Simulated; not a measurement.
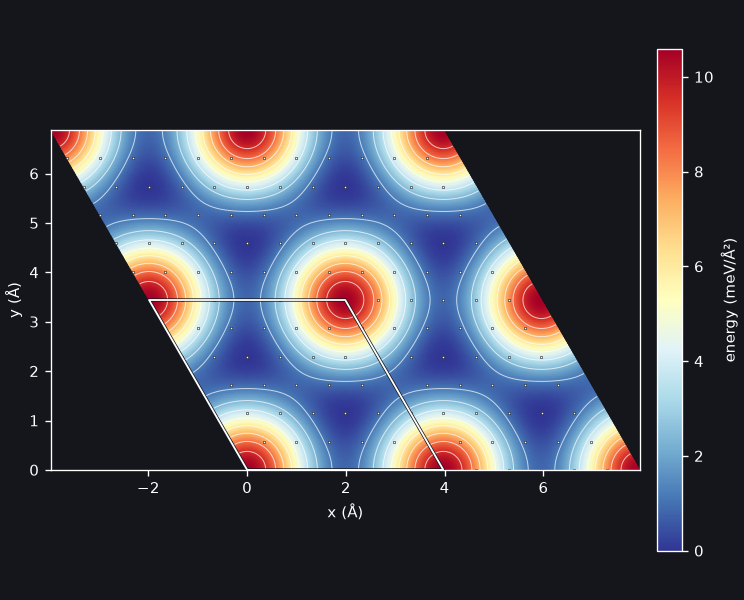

A bilayer of two Te₂Pt sheets (1T type), the upper one turned by 180 degrees about the normal (6 atoms in the cell). 
- The upper layer of a bilayer is slid over the lower one; relaxed at each slide: nothing; the origin of the map has Te4 above Te3; the distance between the facing planes is held at 3.63 Å.
- Places are given modulo a cell vector. The map is drawn in real space over the plane of the slide.
- The scan uses a 6 × 6 grid; 7 points were computed and 29 follow by symmetry.
- All energies are given in meV/Å² relative to the lowest grid point.
- At a held distance the lowest stacking need not be the one that binds best once the distance relaxes.
- Method: DFT PBE+D3(BJ), scalar-relativistic, plane waves, PAW. Settings: cutoff 420 eV, k-mesh 9×9×1, gaussian smearing 0.05 eV, no spin polarisation.

The picture shows a smooth colour map with a few white contour lines, dots at the grid points, the outline of one cell of the 2 × 2 shown. Between grid points the surface is interpolated.

The lowest grid point is at (2/6, 4/6) of the cell vectors; the map holds 2 wells of about this depth. The highest grid point, (0/6, 0/6) of the cell vectors, lies 10.6 meV/Å² above the lowest. On the interpolated surface the easiest way out of the lowest well to a well of about the same depth near (4/6, 2/6) of the cell vectors passes a barrier of about 0.83 meV/Å². Facing atoms of the upper layer at the lowest point: Te above Te of a deeper plane, the Pt behind them above Te; at the highest: Te above Te, the Pt behind them above Pt.

The upper layer is now not turned; all else is set up alike.

Q: What does this change do to the map?

A: The equal wells of the first map split: (4/6, 2/6) of the cell vectors is now the lowest, and (2/6, 4/6) of the cell vectors lies 0.6 meV/Å² higher. The span from the lowest to the highest grid point shrinks from 10.6 to 7.1 meV/Å². The easiest pass out of the lowest well goes from about 0.83 to about 0.86 meV/Å² on the interpolated surfaces. In the new map: facing atoms of the upper layer at the lowest point: Te above Pt of a deeper plane, the Pt behind them above Te; at the highest: Te above Te, the Pt behind them above Te.

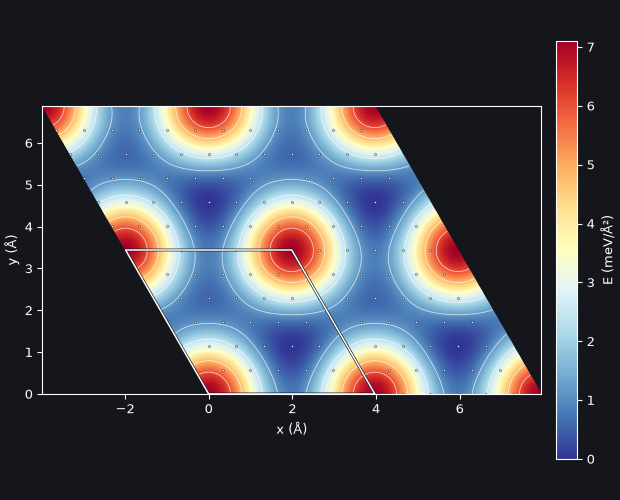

The map after the change, on a colour scale of its own. In the figure: a smooth colour map with a few white contour lines, dots at the grid points, the outline of one cell of the 2 × 2 shown. Between grid points the surface is interpolated.

PAW datasets: the set soft_1.

Cost: of two timed runs behind this (inputs of 6 atoms), the shorter took 2.2 min of wall time and the longer 12 min, on 1 to 2 threads of Arm Neoverse V1 or Intel Xeon Platinum 8488C (Sapphire Rapids). Launch command of the longer: `dft run input.yaml --threads 1 --pin off --max-ram 3072MiB --backend cpu --events-out ev --progress --plain --runs-dir out`. The hosts were shared, so the times are rough. The program was a development build.
